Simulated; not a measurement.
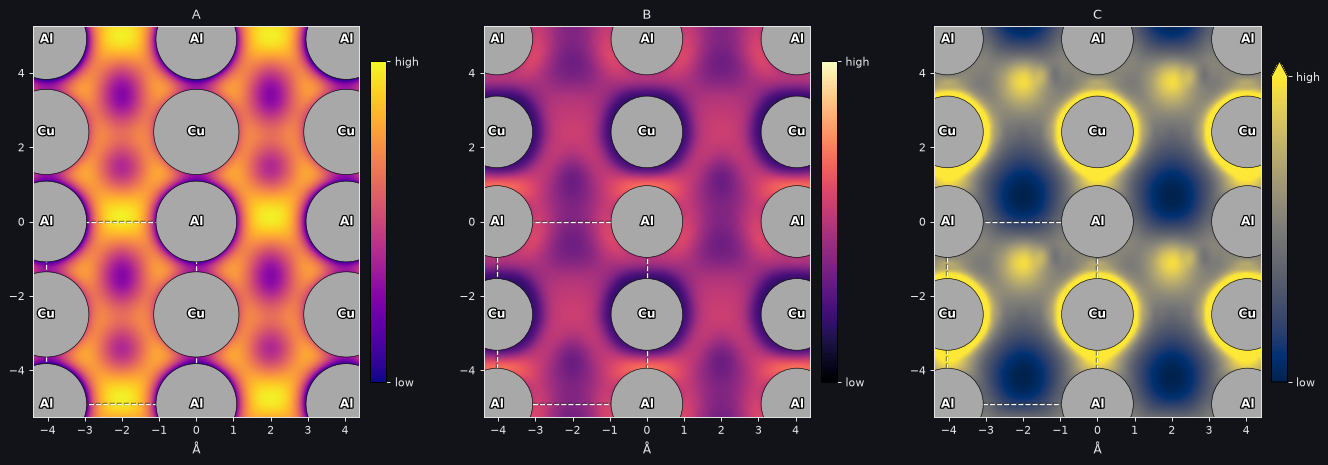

Al3Cu2: 3 fields on the (100) plane of the conventional cell, with unlabelled colour scales. Grey discs cover the atomic cores.

Space group P-3m1; a cell that goes back to a database of computed crystals (as listed there, or changed since), not necessarily the ambient phase; computed without spin polarisation.

Theory: DFT LDA, scalar-relativistic, plane waves, PAW.

```yaml
crystal:
  lattice:
    - [4.03635, 0.00000, 0.00000]
    - [-2.01817, 3.49558, 0.00000]
    - [0.00000, 0.00000, 4.90923]
  atoms:
    - { symbol: Al, position: [0.00000, 0.00000, 0.00000] }
    - { symbol: Al, position: [0.33333, 0.66667, 0.35137] }
    - { symbol: Al, position: [0.66667, 0.33333, 0.64863] }
    - { symbol: Cu, position: [0.33333, 0.66667, 0.84227] }
    - { symbol: Cu, position: [0.66667, 0.33333, 0.15773] }
```

### Which field does each panel show? The fields are: electron localisation function, electrostatic potential energy of an electron and valence pseudo-density.

Panel A: electrostatic potential energy of an electron (low next to the atoms, rising into the space between them). Panel B: electron localisation function. Panel C: valence pseudo-density. From the grid: Al–Cu (2.41 Å): ρ is about 0.36 e/Å³ halfway; the ELF peaks at about 0.70 between the atoms. Al–Cu (2.50 Å): the density is about 0.28 e/Å³ at the midpoint; the ELF is about 0.35 at the midpoint.

Timing: the LDA cell relaxation behind this (5 atoms in its input) took 14 s of wall time on 2 threads of AMD EPYC 9R45 (Zen 5), with a peak memory of 0.58 GiB. The command was `dft run input.yaml --threads 2 --pin off --max-ram 6144MiB --backend cpu --events-out ev --progress --plain --runs-dir out`. The host was shared with other jobs. The program was a development build.
